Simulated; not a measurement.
**Ti: a changed input and its effect**

System: Ti (P1, 8 atoms in the cell).
Method of run 1: DFT PBEsol, scalar-relativistic, plane waves, PAW, no spin polarisation.

The structure derives from an entry of the Crystallography Open Database. Text and figures count atoms from 1; the logs count them from 0 in places.

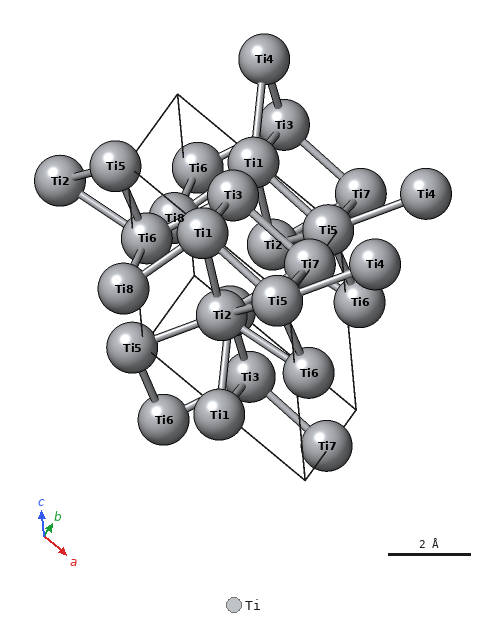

**Figure 1.** The structure (ball-and-stick view of the cell of the calculation, set on other vectors, seen slightly off an axis; bonded neighbours outside the cell are drawn too; atoms are numbered from 1 in the order of the input). An atom can appear more than once, as a periodic image.

**Input file, run 1**
```yaml
crystal:
  lattice:
    - [3.2833303959, 3.2172628161, -3.1921365022]
    - [3.1602950176, -3.2454356057, 3.0409283343]
    - [-3.132122228, -3.1921931393, -3.0158586575]
  atoms:
    - { symbol: Ti, position: [0.0139845748, 0.027826072, 0.5236635098] }
    - { symbol: Ti, position: [0.4356032989, -0.0131061021, 0.461225104] }
    - { symbol: Ti, position: [-0.0335158849, 0.5399360007, 0.4840908323] }
    - { symbol: Ti, position: [0.6222405483, 0.6152174087, 0.5466956871] }
    - { symbol: Ti, position: [0.0639564807, 0.001796132, 0.0751869954] }
    - { symbol: Ti, position: [0.3939836505, -0.0801803058, -0.0587090014] }
    - { symbol: Ti, position: [0.0268981421, 0.4951458207, 0.0292742397] }
    - { symbol: Ti, position: [0.4768491897, 0.4133649737, -0.061427367] }
basis:
  ecutwfc: 420
kpoints:
  mp_grid: { grid: [14, 14, 14] }
hamiltonian:
  xc: pbesol
scf:
  occupations: { method: gaussian, width: 0.15 }
output:
  forces: true
  stress: true
  eigenvalues: true
```

Launched with:
```bash
dft run input.yaml --threads 2 --pin off --max-ram 5120MiB --backend cpu --events-out ev --progress --plain --runs-dir out
```

Hardware: 2 threads of Oxide Virtual Turin-like (Zen 5), 32 GiB of memory available, shared host.

**Output, shortened to warnings, some set-up lines, iterations and results (run 1)**
```
Basis set: ecut = 420 eV, 2507 PW (Γ), exchange–correlation on 80×80×80 points (8 copies of the dense FFT grid, shifted against one another)
Symmetry: 1 space group operations
k-points: 1376 of 2744 (time reversal used)
Initial density: superposition of atomic densities (neutral atoms: chi_scale 0, normalization atom), corrected by the library's trained network
[...]
SCF iter   1: F=—  HF=-19787.776794 eV  |F-HF|=—  |Δ(HF+E_count)|=         —  Δρ=1.34e-2  dr2=3.30e-1  ethr=1.77e-3  ⟨swp⟩=5.8  Hψ=315001  notcnv=0
SCF iter   2: F=—  HF=-19787.759827 eV  |F-HF|=—  |Δ(HF+E_count)|=   1.70e-2  Δρ=1.27e-2  dr2=3.68e-1  ethr=3.44e-4  ⟨swp⟩=2.1  Hψ=123495  notcnv=0  defer=1802
SCF iter   3: F=—  HF=-19787.736500 eV  |F-HF|=—  |Δ(HF+E_count)|=   2.33e-2  Δρ=4.64e-3  dr2=3.49e-2  ethr=3.44e-4  ⟨swp⟩=2.0  Hψ=106240  notcnv=0  defer=1802
SCF iter   4: F=—  HF=-19787.732638 eV  |F-HF|=—  |Δ(HF+E_count)|=   3.86e-3  Δρ=2.11e-3  dr2=8.79e-3  ethr=3.63e-5  ⟨swp⟩=2.0  Hψ=96391  notcnv=0  defer=1802
SCF iter   5: F=—  HF=-19787.731999 eV  |F-HF|=—  |Δ(HF+E_count)|=   6.39e-4  Δρ=9.61e-4  dr2=1.61e-3  ethr=9.16e-6  ⟨swp⟩=2.0  Hψ=96539  notcnv=0  defer=1802
SCF iter   6: F=—  HF=-19787.731849 eV  |F-HF|=—  |Δ(HF+E_count)|=   1.50e-4  Δρ=4.23e-4  dr2=3.54e-4  ethr=1.67e-6  ⟨swp⟩=2.0  Hψ=93196  notcnv=0  defer=1802
SCF iter   7: F=—  HF=-19787.731821 eV  |F-HF|=—  |Δ(HF+E_count)|=   2.80e-5  Δρ=2.78e-4  dr2=1.79e-4  ethr=3.68e-7  ⟨swp⟩=2.0  Hψ=98666  notcnv=0  defer=1802
SCF iter   8: F=—  HF=-19787.731806 eV  |F-HF|=—  |Δ(HF+E_count)|=   1.56e-5  Δρ=8.49e-5  dr2=9.79e-6  ethr=1.87e-7  ⟨swp⟩=2.0  Hψ=93566  notcnv=0  defer=1802
SCF iter   9: F=—  HF=-19787.731805 eV  |F-HF|=—  |Δ(HF+E_count)|=   2.66e-7  Δρ=7.63e-5  dr2=1.37e-5  ethr=1.02e-8  ⟨swp⟩=2.0  Hψ=102112  notcnv=0  defer=1802
SCF iter  10: F=—  HF=-19787.731804 eV  |F-HF|=—  |Δ(HF+E_count)|=   9.44e-7  Δρ=2.01e-5  dr2=7.54e-7  ethr=1.02e-8  ⟨swp⟩=2.0  Hψ=97436  notcnv=0  defer=1802
SCF iter  11: F=—  HF=-19787.731804 eV  |F-HF|=—  |Δ(HF+E_count)|=   2.25e-8  Δρ=2.16e-5  dr2=1.20e-6  ethr=7.85e-10  ⟨swp⟩=2.0  Hψ=98747  notcnv=0  defer=1802
SCF iter  12: F=—  HF=-19787.731804 eV  |F-HF|=—  |Δ(HF+E_count)|=   7.09e-8  Δρ=9.52e-6  dr2=2.06e-7  ethr=7.85e-10  ⟨swp⟩=2.0  Hψ=98420  notcnv=0  defer=1802
SCF iter  13: F=-19787.731804 eV  HF=-19787.731804 eV  |F-HF|=7.67e-8  |Δ(HF+E_count)|=   9.22e-9  Δρ=5.87e-6  dr2=8.32e-8  ethr=1.04e-10  ⟨swp⟩=9.0  Hψ=247613  notcnv=0
SCF 1 converged in 13 iterations: F = -19787.731804 eV  dr2 = 8.32e-8
SCF converged after 13 iterations
Free energy (F): -19787.731804 eV
Harris-Foulkes:  -19787.731804 eV  (|F-HF|=7.67e-8)
Internal energy: -19787.600423 eV  (E = F + TS)
E sigma→0 (E₀):  -19787.666113 eV
Entropy (-TS):   -0.131382 eV (-16.423 meV/atom)
Fermi energy:    14.219182 eV
--- Per-component energies (eV) ---
  E_band       = -1136.942305
  E_kinetic    = 2211.591446
  E_local      = -6705.160643  (includes V_loc(G=0)·N_el)
  E_nonlocal   = 86.446089
  E_hartree    = 2816.082542
  E_xc         = -780.896802
  E_vxc        = -981.882441  (∫ρ·V_xc dr)
  E_paw        = -8189.756703  (= ΣΔE_a)
  E_vpaw       = -1380.102862  (= ΣTr[D̂ρ^β])
  E_aug_tail   = 0.000916  (compensation charges beyond the density's cutoff)
  E_ewald      = -9227.022342
  E_core_change = 1.115074  (= ΣΔE_core)
  E_smearing   = -0.131382  (= −TS)
  E_closure    = 0.000000  (closes the sum)
  Σ components = -19787.731804   (vs F -19787.731804, Δ=0.00e0)
--- Forces (eV/Å), atoms counted from 1 ---
  atom   1  Ti    -1.01449593    -1.02640263     1.75871411
  atom   2  Ti     1.31408672    -0.77542281    -2.76392945
  atom   3  Ti    -1.29555284     2.53731398    -0.71155951
  atom   4  Ti    -2.44179780    -0.10489404     1.12966155
  atom   5  Ti     0.69920965    -1.43096947     2.31797338
  atom   6  Ti     1.80966497     0.95233935    -2.37280584
  atom   7  Ti    -0.70250444     1.65128674     0.96790484
  atom   8  Ti     1.63139396    -1.80308793    -0.32608503
  max |Σ_I F_I| component: 1.63e-4 eV/Å
--- Stress (GPa, compression-positive) ---
        7.875706       0.575701      -1.282277
        0.575701      11.552106      -0.506377
       -1.282277      -0.506377      10.297122
  P = ⅓ Tr σ = 9.9083 GPa (99.083 kbar)
```

For run 2 the input was changed thus:
```diff
-    - [3.2833303959, 3.2172628161, -3.1921365022]
-    - [3.1602950176, -3.2454356057, 3.0409283343]
-    - [-3.132122228, -3.1921931393, -3.0158586575]
+    - [3.2102321259, 3.2102321259, -3.2102321259]
+    - [3.2102321259, -3.2102321259, 3.2102321259]
+    - [-3.2102321259, -3.2102321259, -3.2102321259]
-    - { symbol: Ti, position: [0.0139845748, 0.027826072, 0.5236635098] }
-    - { symbol: Ti, position: [0.4356032989, -0.0131061021, 0.461225104] }
-    - { symbol: Ti, position: [-0.0335158849, 0.5399360007, 0.4840908323] }
-    - { symbol: Ti, position: [0.6222405483, 0.6152174087, 0.5466956871] }
-    - { symbol: Ti, position: [0.0639564807, 0.001796132, 0.0751869954] }
-    - { symbol: Ti, position: [0.3939836505, -0.0801803058, -0.0587090014] }
-    - { symbol: Ti, position: [0.0268981421, 0.4951458207, 0.0292742397] }
-    - { symbol: Ti, position: [0.4768491897, 0.4133649737, -0.061427367] }
+    - { symbol: Ti, position: [-0.0221845649, 0.0602022445, 0.5478912751] }
+    - { symbol: Ti, position: [0.5094167035, 0.0378709906, 0.4274789146] }
+    - { symbol: Ti, position: [0.061238295, 0.5218979672, 0.488133295] }
+    - { symbol: Ti, position: [0.4458891923, 0.4355644492, 0.4491173601] }
+    - { symbol: Ti, position: [0.0498760704, 0.0014379774, 0.0105701736] }
+    - { symbol: Ti, position: [0.4485109405, -0.0178624129, -0.0016009341] }
+    - { symbol: Ti, position: [0.0106462877, 0.4763862805, 0.0060605248] }
+    - { symbol: Ti, position: [0.4966070756, 0.4845025035, 0.0723493911] }
```

What does this change do to the results?

With the same functional and potentials, run 2 lies 121.2 meV per atom higher. The pressure goes from 9.91 to 8.06 GPa. The largest force goes from 3.157 to 4.213 eV/Å. The volume per atom goes from 16.09 to 16.54 Å³. The SCF takes 14 iterations against 13. The plane waves at Γ go from 2507 to 2587.

**Output, shortened to warnings, some set-up lines, iterations and results (run 2)**
```
Basis set: ecut = 420 eV, 2587 PW (Γ), exchange–correlation on 80×80×80 points (8 copies of the dense FFT grid, shifted against one another)
Symmetry: 1 space group operations
k-points: 1376 of 2744 (time reversal used)
Initial density: superposition of atomic densities (neutral atoms: chi_scale 0, normalization atom), corrected by the library's trained network
[...]
SCF iter   1: F=—  HF=-19786.815038 eV  |F-HF|=—  |Δ(HF+E_count)|=         —  Δρ=1.45e-2  dr2=4.74e-1  ethr=1.77e-3  ⟨swp⟩=5.6  Hψ=317173  notcnv=0
SCF iter   2: F=—  HF=-19786.806570 eV  |F-HF|=—  |Δ(HF+E_count)|=   8.47e-3  Δρ=1.62e-2  dr2=6.54e-1  ethr=4.93e-4  ⟨swp⟩=2.2  Hψ=124288  notcnv=0  defer=1283
SCF iter   3: F=—  HF=-19786.768530 eV  |F-HF|=—  |Δ(HF+E_count)|=   3.80e-2  Δρ=5.13e-3  dr2=4.47e-2  ethr=4.93e-4  ⟨swp⟩=2.0  Hψ=108923  notcnv=0  defer=1283
SCF iter   4: F=—  HF=-19786.765857 eV  |F-HF|=—  |Δ(HF+E_count)|=   2.67e-3  Δρ=4.34e-3  dr2=5.20e-2  ethr=4.65e-5  ⟨swp⟩=2.0  Hψ=98739  notcnv=0  defer=1283
SCF iter   5: F=—  HF=-19786.762868 eV  |F-HF|=—  |Δ(HF+E_count)|=   2.99e-3  Δρ=1.08e-3  dr2=2.22e-3  ethr=4.65e-5  ⟨swp⟩=2.0  Hψ=87494  notcnv=0  defer=1283
[... 5 lines ...]
SCF iter  11: F=—  HF=-19786.762550 eV  |F-HF|=—  |Δ(HF+E_count)|=   2.34e-8  Δρ=2.91e-5  dr2=2.28e-6  ethr=1.32e-9  ⟨swp⟩=2.0  Hψ=100599  notcnv=0  defer=1283
SCF iter  12: F=—  HF=-19786.762550 eV  |F-HF|=—  |Δ(HF+E_count)|=   1.43e-7  Δρ=1.03e-5  dr2=2.56e-7  ethr=1.32e-9  ⟨swp⟩=2.0  Hψ=98647  notcnv=0  defer=1283
SCF iter  13: F=—  HF=-19786.762550 eV  |F-HF|=—  |Δ(HF+E_count)|=   1.96e-9  Δρ=8.78e-6  dr2=1.81e-7  ethr=1.04e-10  ⟨swp⟩=9.2  Hψ=258455  notcnv=0
SCF iter  14: F=-19786.762550 eV  HF=-19786.762550 eV  |F-HF|=8.41e-9  |Δ(HF+E_count)|=   1.20e-8  Δρ=2.52e-6  dr2=1.21e-8  ethr=1.04e-10  ⟨swp⟩=2.0  Hψ=239332  notcnv=0
SCF 1 converged in 14 iterations: F = -19786.762550 eV  dr2 = 1.21e-8
SCF converged after 14 iterations
Free energy (F): -19786.762550 eV
Harris-Foulkes:  -19786.762550 eV  (|F-HF|=8.41e-9)
Internal energy: -19786.602086 eV  (E = F + TS)
E sigma→0 (E₀):  -19786.682318 eV
Entropy (-TS):   -0.160463 eV (-20.058 meV/atom)
Fermi energy:    13.703461 eV
--- Per-component energies (eV) ---
  E_band       = -1181.817473
  E_kinetic    = 2211.665548
  E_local      = -7029.225526  (includes V_loc(G=0)·N_el)
  E_nonlocal   = 88.858154
  E_hartree    = 2954.803488
  E_xc         = -779.829029
  E_vxc        = -980.479726  (∫ρ·V_xc dr)
  E_paw        = -8191.076071  (= ΣΔE_a)
  E_vpaw       = -1382.242022  (= ΣTr[D̂ρ^β])
  E_aug_tail   = 0.000886  (compensation charges beyond the density's cutoff)
  E_ewald      = -9042.914608
  E_core_change = 1.115074  (= ΣΔE_core)
  E_smearing   = -0.160463  (= −TS)
  E_closure    = 0.000000  (closes the sum)
  Σ components = -19786.762550   (vs F -19786.762550, Δ=0.00e0)
--- Forces (eV/Å), atoms counted from 1 ---
  atom   1  Ti     1.00174960     2.25553156    -1.27611259
  atom   2  Ti    -2.49135225    -1.35396559    -2.17554469
  atom   3  Ti    -1.38542519    -1.57633948     1.74215351
  atom   4  Ti     1.33960447    -2.68449954    -1.96473287
  atom   5  Ti    -3.20498395    -0.70453612     2.64272092
  atom   6  Ti     2.22204623     2.87612553    -1.17798712
  atom   7  Ti     0.42581220     0.28646757     1.12860383
  atom   8  Ti     2.09256014     0.90126303     1.08089373
  max |Σ_I F_I| component: 4.70e-5 eV/Å
--- Stress (GPa, compression-positive) ---
        2.232921       0.958706       0.325658
        0.958705      10.804748       0.259134
        0.325658       0.259134      11.154925
  P = ⅓ Tr σ = 8.0642 GPa (80.642 kbar)
```

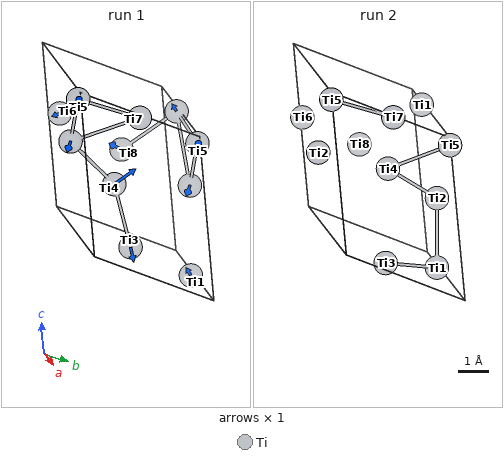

**Figure 2.** The two input geometries at one scale (ball-and-stick view of the cell of the calculation, set on other vectors, seen slightly off an axis). The blue arrows on the first give the shifts of the atoms relative to the cell, with their mean removed, at true length. The atom that moves furthest relative to the cell is Ti4 (0.94 Å). (The mean shift of all atoms is removed.) The volume changes by +2.8 %, with a 5.394 → 5.560 Å (+3.1 %), b 5.456 → 5.560 Å (+1.9 %), c 5.596 → 5.560 Å (−0.6 %), α 108.7° → 109.5°, β 111.2° → 109.5°, γ 107.2° → 109.5°. Among the contacts that change: Ti3–Ti4 3.436 → 2.403 Å, Ti4–Ti5 3.154 → 2.361 Å, Ti1–Ti4 2.663 → 3.451 Å, Ti2–Ti4 3.079 → 2.324 Å.

**The two runs side by side**

| quantity | run 1 | run 2 |
| --- | --- | --- |
| outcome | converged | converged |
| free energy per atom (eV) | −2473.4665 | −2473.3453 |
| energy per atom, smearing taken to zero (eV) | −2473.4583 | −2473.3353 |
| gap on the mesh (eV) | 0.00 | 0.00 |
| pressure (GPa) | 9.91 | 8.06 |
| volume per atom (Å³) | 16.09 | 16.54 |
| largest force (eV/Å) | 3.157 | 4.213 |
| SCF iterations | 13 | 14 |
| irreducible k-points | 1376 | 1376 |
| plane waves at Γ | 2507 | 2587 |
| wall time (shared host) | 6 min | 6.7 min |

For run 1: The cell is under a pressure of 9.9 GPa at this level, so it is not at its volume of zero pressure.
